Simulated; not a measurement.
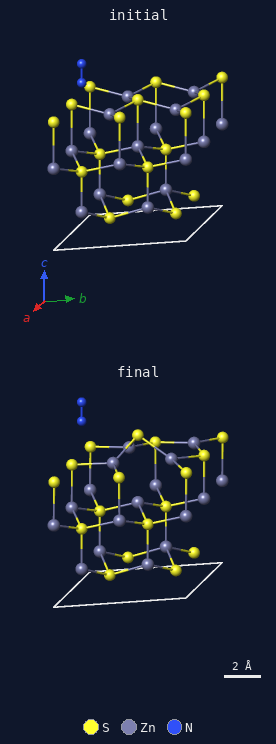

The structure of a slab of composition Zn6S6N (cut from the F-43m phase) before (top) and after (bottom) a constrained relaxation, at one scale.

A ball-and-stick model of the cell of the calculation, outlined in the plane, without the vacuum (origin shifted), seen slightly off an axis.

Case: 1 N2 a cell, upright, over a hollow S-Zn site. The slab is the (1 1 1) face of ZnS with N2 on it. 12 atoms are held fixed.

These are results of an electronic-structure code, DFT PBE+D3(BJ), scalar-relativistic, plane waves, PAW, not measurements.

Input file:
```yaml
crystal:
  lattice:
    - [7.6016913818, 0.0, 0.0]
    - [-3.8008456909, 6.5832578483, 0.0]
    - [0.0, 0.0, 26.0825994003]
  atoms:
    - { symbol: S, position: [0.5, 0.0, 0.3067178956] }
    - { symbol: S, position: [0.5, 0.5, 0.3067178956] }
    - { symbol: S, position: [0.0, 0.0, 0.3067178956] }
    - { symbol: S, position: [0.0, 0.5, 0.3067178956] }
    - { symbol: Zn, position: [0.1666666667, 0.8333333333, 0.336463565] }
    - { symbol: Zn, position: [0.1666666667, 0.3333333333, 0.336463565] }
    - { symbol: Zn, position: [0.6666666667, 0.8333333333, 0.336463565] }
    - { symbol: Zn, position: [0.6666666667, 0.3333333333, 0.336463565] }
    - { symbol: S, position: [0.6666666667, 0.8333333333, 0.425700573] }
    - { symbol: S, position: [0.6666666667, 0.3333333333, 0.425700573] }
    - { symbol: S, position: [0.1666666667, 0.8333333333, 0.425700573] }
    - { symbol: S, position: [0.1666666667, 0.3333333333, 0.425700573] }
    - { symbol: Zn, position: [0.3333333333, 0.6666666667, 0.4489950861] }
    - { symbol: Zn, position: [0.3333333333, 0.1666666667, 0.4489950861] }
    - { symbol: Zn, position: [0.8333333333, 0.6666666667, 0.4489950861] }
    - { symbol: Zn, position: [0.8333333333, 0.1666666667, 0.4489950861] }
    - { symbol: S, position: [0.8333333333, 0.6666666667, 0.5522246885] }
    - { symbol: S, position: [0.8333333333, 0.1666666667, 0.5522246885] }
    - { symbol: S, position: [0.3333333333, 0.6666666667, 0.5522246885] }
    - { symbol: S, position: [0.3333333333, 0.1666666667, 0.5522246885] }
    - { symbol: Zn, position: [0.5, 0.5, 0.5364646217] }
    - { symbol: Zn, position: [0.5, 0.0, 0.5364646217] }
    - { symbol: Zn, position: [0.0, 0.5, 0.5364646217] }
    - { symbol: Zn, position: [0.0, 0.0, 0.5364646217] }
    - { symbol: "N", position: [0.1666666667, 0.8333333333, 0.6227698045] }
    - { symbol: "N", position: [0.1666666667, 0.8333333333, 0.6649435151] }
basis:
  ecutwfc: 420
kpoints:
  mp_grid: { grid: [3, 3, 1] }
hamiltonian:
  xc: pbe
  dispersion: d3bj
scf:
  occupations: { method: gaussian, width: 0.05 }
output:
  forces: true
  eigenvalues: true
  write_density: true
  write_potential: true
  elf: true
  volumetric_format: npy
relax:
  adjacent_minimum: "off"
  f_tol: 0.04
  max_steps: 100
  constraints: [{ sites: [0, 1, 2, 3, 4, 5, 6, 7, 8, 9, 10, 11] }]
efield:
  axis: 3
  dipole_correction: true
  ramp_width: 0.04
```

Run as
```bash
dft run input.yaml --threads 4 --pin off --max-ram 10240MiB --backend cpu --events-out ev --progress --plain --runs-dir out
```

Question: What changed between the two?

Answer: Over 13 accepted moves (14 points after the start) the energy falls by 0.574 eV per cell of the calculation. The largest force component left free by the constraints goes from 0.86 to 0.0073 eV/Å. The line search rejected the trial step at point 13 of the run, counted from 0. S18 moves most: 1.25 Å along the normal (+c). Largest moves by element: S 1.25 Å, N 1.08 Å, Zn 0.50 Å. The cell doesn't change. Some distances before and after: Zn16–S18 2.692 → 3.883 Å, Zn13–S19 2.692 → 2.491 Å, S17–Zn23 2.233 → 2.325 Å, S18–Zn22 2.233 → 2.298 Å. Near contacts open: Zn16–S18 (2.69 → 3.88 Å). Bond angles that change, for instance: Zn22–S18–Zn23 116.7° → 93.8°, Zn13–S19–Zn22 79.4° → 95.2°, Zn22–S19–Zn23 116.7° → 131.9°. The run took 4.4 min on 4 threads of Intel(R) Xeon(R) 6975P-C (Granite Rapids), with other jobs on the host, peak memory 2.6 GiB.

Limits of the set-up: the periodic images lie only 7.6 Å apart, so the values are limited by the cell's size.
